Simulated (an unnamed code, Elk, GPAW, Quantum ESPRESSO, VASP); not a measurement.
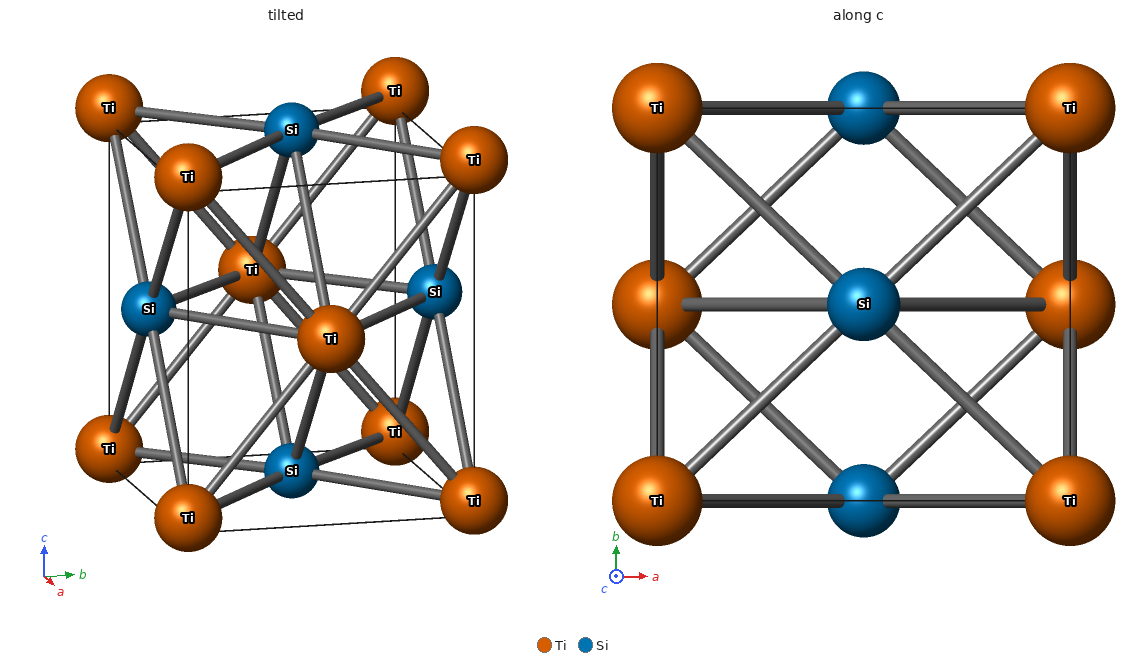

TiSi, space group Amm2 (No. 38), a = 3.799 Å, b = 3.613 Å, c = 4.279 Å, α = 90.00°, β = 90.00°, γ = 90.00° (14.68 Å³/atom). Crystal structure, ball-and-stick style, seen slightly off an axis and along the c axis. The parallelepiped is the conventional unit cell. The cell is a structure listed in the Materials Project. It needn't be the stable form of this composition.

The cell was scaled uniformly, at fixed shape and fractional positions, in six programs or potential sets. Alike in all runs: functional PBE; k mesh 7 × 10 × 10 on the run's cell of 2 atoms; occupations fermi-dirac, width 0.05 eV; no spin polarisation; no spin-orbit coupling.

Energies from unnamed-code LAPW (all-electron):

```tsv
volume (Å³/atom)	E − E(lowest point) (meV/atom)
13.803	24.18
14.097	10.20
14.391	2.33
14.684	0.00
14.978	2.68
15.272	9.88
15.566	21.15
```

**Fit a third-order Birch-Murnaghan equation of state to these points.**

V0 = 14.67 Å³/atom, B0 = 137 GPa and B0′ = 4.1. V0 lies 0.1 % below the volume of the cell as given.

The same fit in all programs:

```tsv
program	V0 (Å³/atom)	B0 (GPa)	B0′
unnamed-code LAPW (all-electron)	14.67	137	4.1
VASP (PBE potentials, release 64 Ti_sv, Si)	14.67	136	4.1
unnamed code (unnamed-code PAW soft_1)	14.67	137	4.1
GPAW (PAW data 1.2.1)	?	?	?
Elk (all-electron)	14.67	137	4.1
Quantum ESPRESSO (SSSP 1.3 efficiency)	14.67	137	4.1
```

**Estimate the row of GPAW (PAW data 1.2.1).**

V0 = 14.74 Å³/atom, B0 = 137 GPa and B0′ = 4.1. The other rows span 14.67 to 14.67 Å³/atom and 136 to 137 GPa.

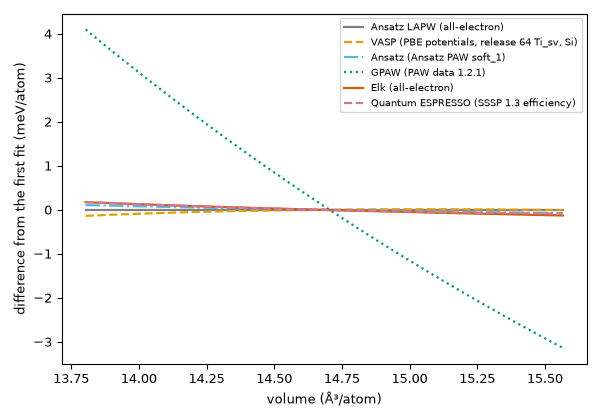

Each fitted curve, counted from its own minimum, less that of unnamed-code LAPW (all-electron). With one functional throughout, the spread comes from potentials, basis sets and numerical settings; B0′ is uncertain by a few tenths over so narrow a range.

Caveat: the cell was scaled at fixed shape and fractional positions, which overstates the stiffness of a crystal with free parameters, most of all of layers and chains.

Wall time of the runs with 2 atoms in the input: PBE equation of state in the unnamed code (2 runs), 20 s to 3.4 min each on one thread. They ran on various Arm Neoverse and Intel Xeon processors. The times give a sense of scale. The hosts were shared, so the times are rough. The unnamed code was a development build. The version of Quantum ESPRESSO was 7.5.
